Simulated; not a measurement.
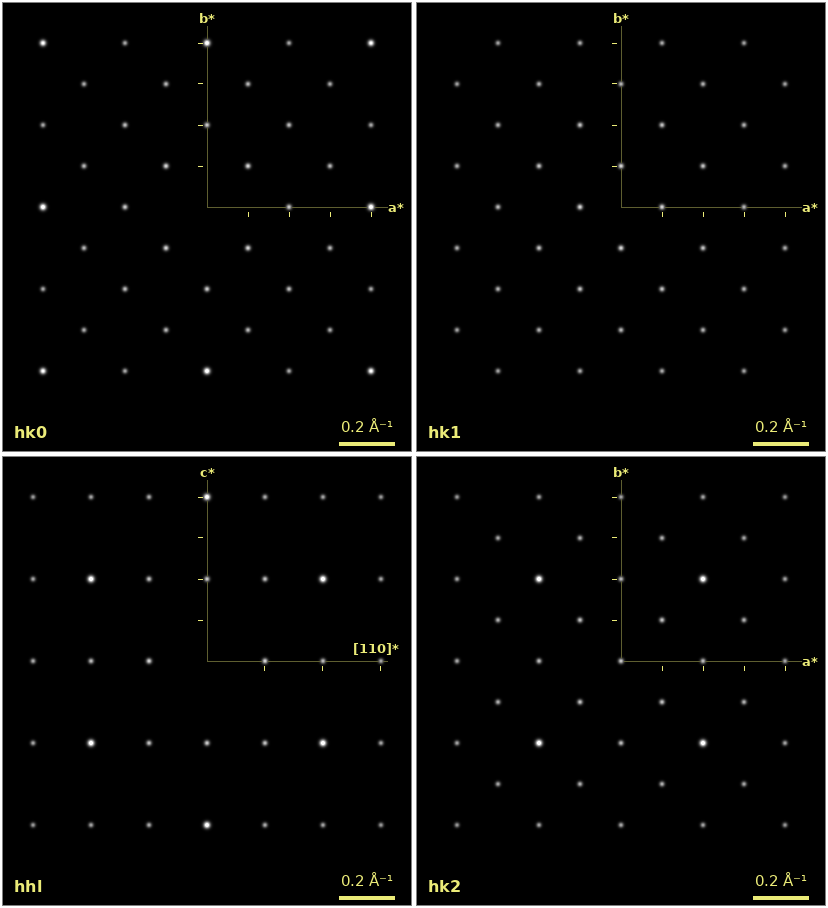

Simulated precession-type sections (X-rays; kinematic intensities, B = 0.5 Å²). The ticks mark integer indices of the conventional cell.

### Read the reciprocal cell and give the direct cell.

a* = 0.149, b* = 0.149, c* = 0.149 Å⁻¹; the cell is cubic with a = 6.69 Å.

### Which reflection conditions do the layers show?

Reflections are present only under these conditions. hkl: h + k + l = 2n; hk0: h + k = 2n; hhl: l = 2n; h00: h = 2n. The lattice is body-centred (I).

### Which space groups fit?

The intensities have Laue symmetry m-3m (the hk0 layer shows 4mm, hk1 shows 4mm). With these conditions the candidates are I432 (No. 211), I-43m (No. 217), Im-3m (No. 229). Diffraction geometry alone does not choose among them; the structure has Im-3m. The compound is Si. Structure: coordinates from a relaxation with DFT PBEsol, scalar-relativistic, plane waves, PAW.

Time and hardware: the PBEsol cell relaxation behind this (6 atoms in its input) needed 17 s of wall time on one thread (processor not recorded). The program was a development build.
